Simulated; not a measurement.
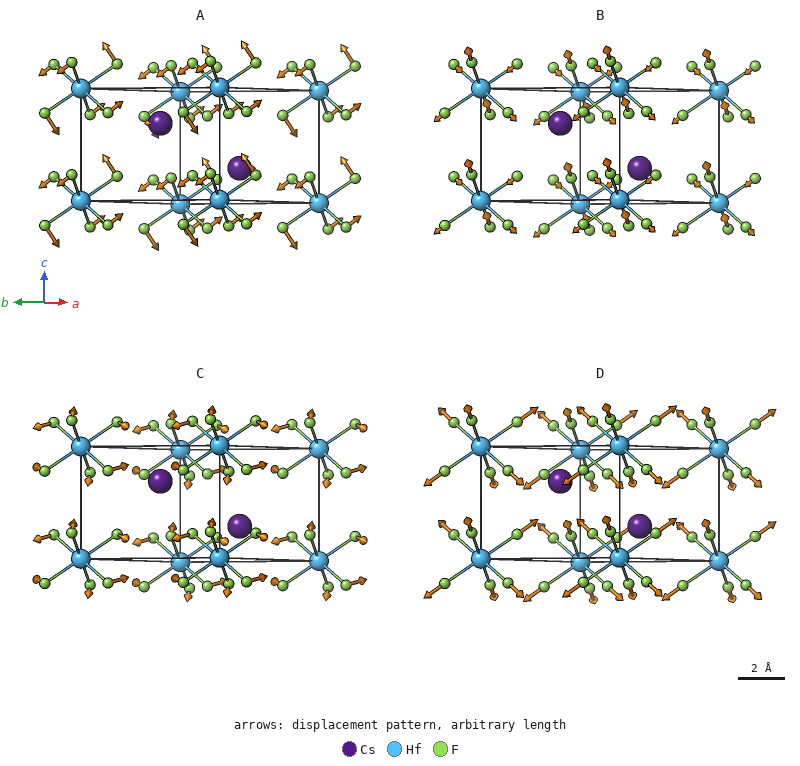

Four optical modes of a crystal of Cs₂HfF₆ at the zone centre, in no order (one member of each degenerate set). The orange arrows are the displacements of the atoms (eigenvector over the root of the mass), of arbitrary overall length and sign. Style: ball-and-stick. Shown: the cell of the calculation, from a free direction. Only the shorter bonds are drawn.

These are results of DFT PBEsol, scalar-relativistic, plane waves, PAW, not measurements. (plane-wave cutoff 420 eV; k-point mesh 6 × 6 × 6; occupations gaussian; smearing width 0.05 eV; no spin polarisation)

Frequencies are those without the non-analytic (LO–TO) term.

Question: Rank the modes by frequency, softest first.

Answer: A (70 cm⁻¹), C (227 cm⁻¹), B (462 cm⁻¹), D (572 cm⁻¹). A, E_g: The Hf atoms stay at rest; atoms of one kind move against one another, with no net shift of any sublattice; the kinetic energy is shared as F 73 %, Cs 27 %. C, E_g: The Hf atoms stay at rest; the Cs atoms hardly move; atoms of one kind move against one another, with no net shift of their sublattice. B, E_u: The Cs atoms hardly move; it stretches short F–Hf bonds (2.01 Å); the kinetic energy is shared as F 84 %, Hf 16 %. D, A₁g: The Cs and Hf atoms stay at rest; atoms of one kind move against one another, with no net shift of their sublattice; it stretches short F–Hf bonds (2.01 Å).

Run time: the PBEsol phonon run behind this took 4.1 min of wall time on 2 threads of Arm Neoverse V1, with a peak memory of 1 GiB. Command: `dft run input.yaml --threads 2 --pin off --max-ram 5120MiB --backend cpu --events-out ev --progress --plain --runs-dir out`. The host was shared, so the time is rough. The program was a development build.
